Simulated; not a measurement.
**What a change does: single-point calculation on LiScS2**

System: LiScS2 (R-3m, 4 atoms in the cell).
Method of run 1: DFT LDA, scalar-relativistic, plane waves, PAW, no spin polarisation.

The structure derives from a Materials Project entry. Text and figures count atoms from 1; the logs count them from 0 in places.

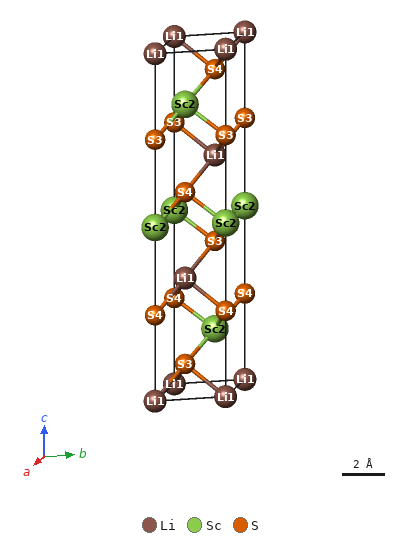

Figure 1. The structure as given in the input (ball-and-stick view of the cell 3 times as large as that of the calculation, set on its symmetry axes, seen slightly off an axis; atoms are numbered from 1 in the order of the input). Near neighbours in the crystal (not all of them lie inside the picture): Li has 6 S at 2.51 Å; Sc has 6 S at 2.45 Å; S has 3 Li at 2.51 Å and 3 Sc at 2.45 Å.

**Input file, run 1**
```yaml
crystal:
  lattice:
    - [1.7531702896, 1.0121933386, 5.74644151]
    - [-1.7531702896, 1.0121933386, 5.74644151]
    - [0.0, -2.0243866773, 5.74644151]
  atoms:
    - { symbol: Li, position: [0.0, 0.0, 0.0] }
    - { symbol: Sc, position: [0.5, 0.5, 0.5] }
    - { symbol: S, position: [0.75277692, 0.75277692, 0.75277692] }
    - { symbol: S, position: [0.24722308, 0.24722308, 0.24722308] }
basis:
  ecutwfc: 420
kpoints:
  mp_grid: { grid: [9, 9, 9] }
hamiltonian:
  xc: lda
scf:
  occupations: { method: gaussian, width: 0.05 }
output:
  forces: true
  stress: true
  eigenvalues: true
```

Hardware: 1 thread of an Arm (aarch64) CPU, shared host.

**Output, shortened to warnings, some set-up lines, iterations and results (run 1)**
```
Basis set: ecut = 420 eV, 1213 PW (Γ), FFT grids on a1−a3, a2−a3, a3
Symmetry: 12 space group operations
k-points: 85 of 729
Initial density: superposition of atomic densities (neutral atoms: chi_scale 0, normalization atom), corrected by the library's trained network
[...]
SCF iter   1: F=—  HF=-4037.043719 eV  |F-HF|=—  |Δ(HF+E_count)|=         —  Δρ=6.74e-3  dr2=3.09e-2  ethr=1.77e-3  ⟨swp⟩=5.1  Hψ=7593  notcnv=0
SCF iter   2: F=—  HF=-4037.033522 eV  |F-HF|=—  |Δ(HF+E_count)|=   1.02e-2  Δρ=3.02e-3  dr2=4.05e-3  ethr=1.19e-4  ⟨swp⟩=2.0  Hψ=3477  notcnv=0
SCF iter   3: F=—  HF=-4037.032306 eV  |F-HF|=—  |Δ(HF+E_count)|=   1.22e-3  Δρ=1.10e-3  dr2=2.52e-3  ethr=1.56e-5  ⟨swp⟩=2.0  Hψ=2465  notcnv=0
SCF iter   4: F=—  HF=-4037.031730 eV  |F-HF|=—  |Δ(HF+E_count)|=   5.76e-4  Δρ=2.74e-4  dr2=2.92e-5  ethr=9.69e-6  ⟨swp⟩=2.0  Hψ=1955  notcnv=0
SCF iter   5: F=—  HF=-4037.031721 eV  |F-HF|=—  |Δ(HF+E_count)|=   8.45e-6  Δρ=4.87e-5  dr2=7.89e-7  ethr=1.12e-7  ⟨swp⟩=2.0  Hψ=1955  notcnv=0
SCF iter   6: F=-4037.031721 eV  HF=-4037.031721 eV  |F-HF|=1.72e-9  |Δ(HF+E_count)|=   2.29e-7  Δρ=4.53e-6  dr2=5.94e-9  ethr=3.85e-10  ⟨swp⟩=5.1  Hψ=6200  notcnv=0
SCF 1 converged in 6 iterations: F = -4037.031721 eV  dr2 = 5.94e-9
SCF converged after 6 iterations
Free energy (F): -4037.031721 eV
Harris-Foulkes:  -4037.031721 eV  (|F-HF|=1.72e-9)
Internal energy: -4037.031721 eV  (E = F + TS)
E sigma→0 (E₀):  -4037.031721 eV
Fermi energy:    8.584146 eV
--- Per-component energies (eV) ---
  E_band       = -215.947734
  E_kinetic    = 509.113263
  E_local      = -1264.349380  (includes V_loc(G=0)·N_el)
  E_nonlocal   = 110.431881
  E_hartree    = 447.032799
  E_xc         = -312.698583
  E_vxc        = -326.213978  (∫ρ·V_xc dr)
  E_paw        = -2065.946215  (= ΣΔE_a)
  E_vpaw       = -138.994624  (= ΣTr[D̂ρ^β])
  E_aug_tail   = 0.000027  (compensation charges beyond the density's cutoff)
  E_ewald      = -1461.226830
  E_core_change = 0.611318  (= ΣΔE_core)
  E_smearing   = -0.000000  (= −TS)
  E_closure    = -0.000000  (closes the sum)
  Σ components = -4037.031721   (vs F -4037.031721, Δ=0.00e0)
--- Forces (eV/Å), atoms counted from 1 ---
  atom   1  Li     0.00000000     0.00000000     0.00000000
  atom   2  Sc     0.00000000     0.00000000     0.00000000
  atom   3  S     -0.00000000     0.00000000    -0.86511220
  atom   4  S      0.00000000    -0.00000000     0.86511220
  max |Σ_I F_I| component: 1.11e-16 eV/Å
--- Stress (GPa, compression-positive) ---
        9.650964       0.000000      -0.000000
        0.000000       9.650964       0.000000
       -0.000000       0.000000       9.024038
  P = ⅓ Tr σ = 9.4420 GPa (94.420 kbar)
```

For run 2 the input was changed thus:
```diff
-    - [1.7531702896, 1.0121933386, 5.74644151]
-    - [-1.7531702896, 1.0121933386, 5.74644151]
-    - [0.0, -2.0243866773, 5.74644151]
+    - [1.8915784703, 1.092103339, 6.35133009]
+    - [-1.8915784703, 1.092103339, 6.35133009]
+    - [0.0, -2.1842066781, 6.35133009]
```

Predict how the results change.

With the same functional and potentials, run 2 lies 63.5 meV per atom higher. The gap on the mesh goes from 1.06 to 1.38 eV. The pressure goes from 9.44 to −9.88 GPa. The volume per atom goes from 15.30 to 19.68 Å³. The SCF takes 7 iterations against 6. The plane waves at Γ go from 1213 to 1539.

**Output, shortened to warnings, some set-up lines, iterations and results (run 2)**
```
Basis set: ecut = 420 eV, 1539 PW (Γ), FFT grids on a1−a3, a2−a3, a3
Symmetry: 12 space group operations
k-points: 85 of 729
Initial density: superposition of atomic densities (neutral atoms: chi_scale 0, normalization atom), corrected by the library's trained network
[...]
SCF iter   1: F=—  HF=-4036.790584 eV  |F-HF|=—  |Δ(HF+E_count)|=         —  Δρ=6.20e-3  dr2=4.21e-2  ethr=1.77e-3  ⟨swp⟩=5.2  Hψ=6277  notcnv=0
SCF iter   2: F=—  HF=-4036.779515 eV  |F-HF|=—  |Δ(HF+E_count)|=   1.11e-2  Δρ=2.64e-3  dr2=4.25e-3  ethr=1.62e-4  ⟨swp⟩=2.7  Hψ=3219  notcnv=0
SCF iter   3: F=—  HF=-4036.778016 eV  |F-HF|=—  |Δ(HF+E_count)|=   1.50e-3  Δρ=6.84e-4  dr2=9.16e-4  ethr=1.63e-5  ⟨swp⟩=2.0  Hψ=2449  notcnv=0
SCF iter   4: F=—  HF=-4036.777855 eV  |F-HF|=—  |Δ(HF+E_count)|=   1.61e-4  Δρ=2.05e-4  dr2=1.10e-4  ethr=3.52e-6  ⟨swp⟩=2.0  Hψ=1955  notcnv=0
SCF iter   5: F=—  HF=-4036.777828 eV  |F-HF|=—  |Δ(HF+E_count)|=   2.73e-5  Δρ=6.31e-5  dr2=1.53e-6  ethr=4.23e-7  ⟨swp⟩=2.0  Hψ=1955  notcnv=0
SCF iter   6: F=—  HF=-4036.777825 eV  |F-HF|=—  |Δ(HF+E_count)|=   2.74e-6  Δρ=8.86e-6  dr2=1.98e-8  ethr=3.85e-10  ⟨swp⟩=3.0  Hψ=5503  notcnv=0
SCF iter   7: F=-4036.777825 eV  HF=-4036.777825 eV  |F-HF|=9.00e-11  |Δ(HF+E_count)|=   3.70e-9  Δρ=1.26e-6  dr2=4.78e-10  ethr=7.60e-11  ⟨swp⟩=1.0  Hψ=4440  notcnv=0
SCF 1 converged in 7 iterations: F = -4036.777825 eV  dr2 = 4.78e-10
SCF converged after 7 iterations
Free energy (F): -4036.777825 eV
Harris-Foulkes:  -4036.777825 eV  (|F-HF|=9.00e-11)
Internal energy: -4036.777825 eV  (E = F + TS)
E sigma→0 (E₀):  -4036.777825 eV
Fermi energy:    5.783812 eV
--- Per-component energies (eV) ---
  E_band       = -288.350805
  E_kinetic    = 493.391312
  E_local      = -1423.306996  (includes V_loc(G=0)·N_el)
  E_nonlocal   = 108.324892
  E_hartree    = 494.500624
  E_xc         = -306.601773
  E_vxc        = -318.318081  (∫ρ·V_xc dr)
  E_paw        = -2064.613907  (= ΣΔE_a)
  E_vpaw       = -137.443092  (= ΣTr[D̂ρ^β])
  E_aug_tail   = 0.000031  (compensation charges beyond the density's cutoff)
  E_ewald      = -1339.083327
  E_core_change = 0.611318  (= ΣΔE_core)
  E_smearing   = -0.000000  (= −TS)
  E_closure    = -0.000000  (closes the sum)
  Σ components = -4036.777825   (vs F -4036.777825, Δ=0.00e0)
--- Forces (eV/Å), atoms counted from 1 ---
  atom   1  Li    -0.00000000     0.00000000    -0.00000000
  atom   2  Sc    -0.00000000     0.00000000     0.00000000
  atom   3  S      0.00000000    -0.00000000     0.87045677
  atom   4  S      0.00000000     0.00000000    -0.87045677
  max |Σ_I F_I| component: 4.32e-31 eV/Å
--- Stress (GPa, compression-positive) ---
       -9.562212       0.000000       0.000000
        0.000000      -9.562212       0.000000
        0.000000       0.000000     -10.522902
  P = ⅓ Tr σ = -9.8824 GPa (-98.824 kbar)
```

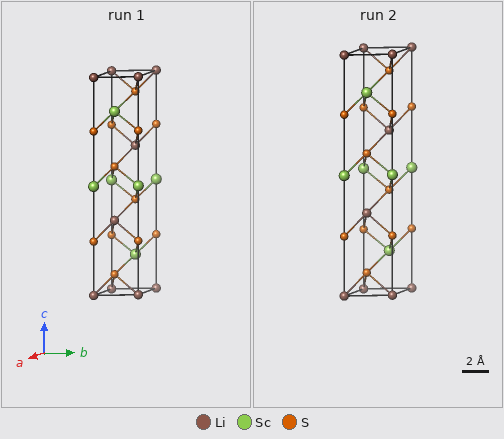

Figure 2. The two input geometries at one scale (ball-and-stick view of the cell 3 times as large as that of the calculation, set on its symmetry axes, seen slightly off an axis). No atom moves by more than 0.005 Å relative to the cell. Cell: a = b 3.506 → 3.783 Å (+7.9 %), c 17.239 → 19.054 Å (+10.5 %). Volume +28.7 %. Among the contacts that change: Li–S 2.510 → 2.732 Å, S–Sc 2.455 → 2.670 Å.

**The two runs side by side**

| quantity | run 1 | run 2 |
| --- | --- | --- |
| outcome | converged | converged |
| free energy per atom (eV) | −1009.2579 | −1009.1945 |
| gap on the mesh (eV) | 1.06 | 1.38 |
| pressure (GPa) | 9.44 | −9.88 |
| volume per atom (Å³) | 15.30 | 19.68 |
| largest force (eV/Å) | 0.865 | 0.870 |
| SCF iterations | 6 | 7 |
| irreducible k-points | 85 | 85 |
| plane waves at Γ | 1213 | 1539 |
| wall time (shared host) | 3.6 s | 5.7 s |

For run 1: The cell is under a pressure of 9.4 GPa at this level, so it is not at its equilibrium volume. For run 2: The cell is under a tension of 9.9 GPa at this level, so it is not at its equilibrium volume.
